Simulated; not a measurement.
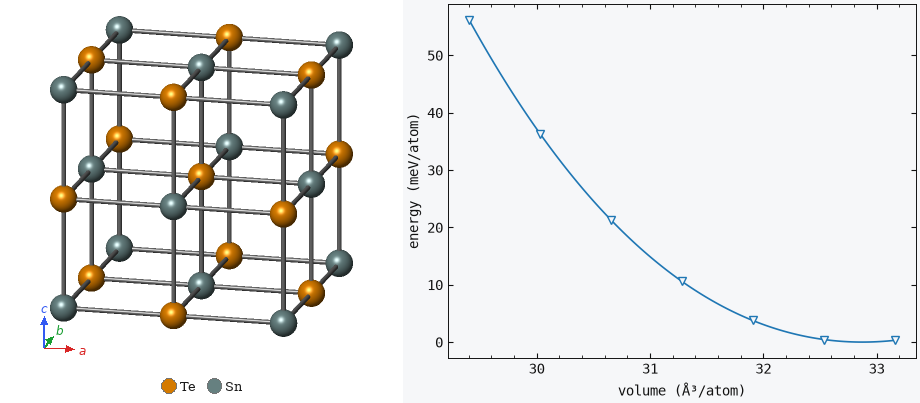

The figure shows the energy against volume for SnTe, space group Fm-3m (No. 225). The conventional cell is drawn beside the plot.

Cell as given: a = 4.456 Å, b = 4.456 Å, c = 4.456 Å, α = 60.00°, β = 60.00°, γ = 60.00°; 2 atoms.

How it was computed, with an electronic-structure code: plane-wave DFT, no spin polarisation; energies at scaled volumes of the given cell, shape and fractions fixed, counted from the fit's minimum, third-order Birch-Murnaghan fit. Level: PBE.

| setting | value |
| --- | --- |
| k mesh | 7×7×7 |
| occupations | Fermi–Dirac |
| smearing width | 0.05 eV |
| potentials | built-in PAW |
| wave cutoff | 420 eV |
| density cutoff | 1680 eV |

This calculation gives: equilibrium volume 32.87 Å³/atom and bulk modulus 40.2 GPa.

Now the level changes from PBE to PBEsol. How do these quantities change?

The equilibrium volume falls from 32.87 to 31.02 Å³/atom (−5.6 %) and the bulk modulus rises from 40.2 to 46.8 GPa (+16 %).

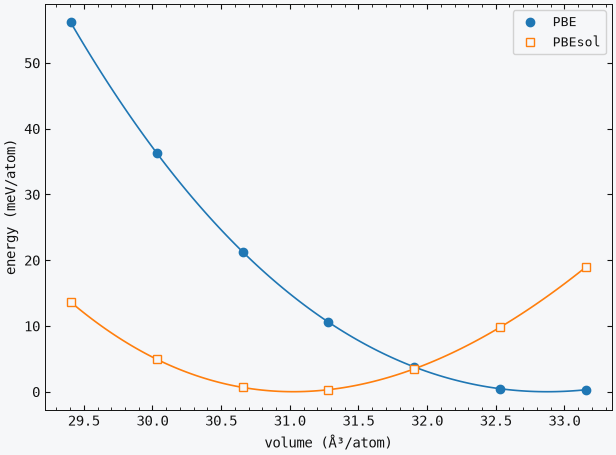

The two results together.

V0 and the bulk modulus come from third-order Birch–Murnaghan fits.

Time and hardware: 16 timed runs behind this (inputs of 2 atoms) took 1.2 to 16 s of wall time each (median 1.7 s), on 1 to 2 threads of Arm Neoverse V1 or Intel Xeon at 2.3 GHz. The hosts were shared, and the program was a development build.
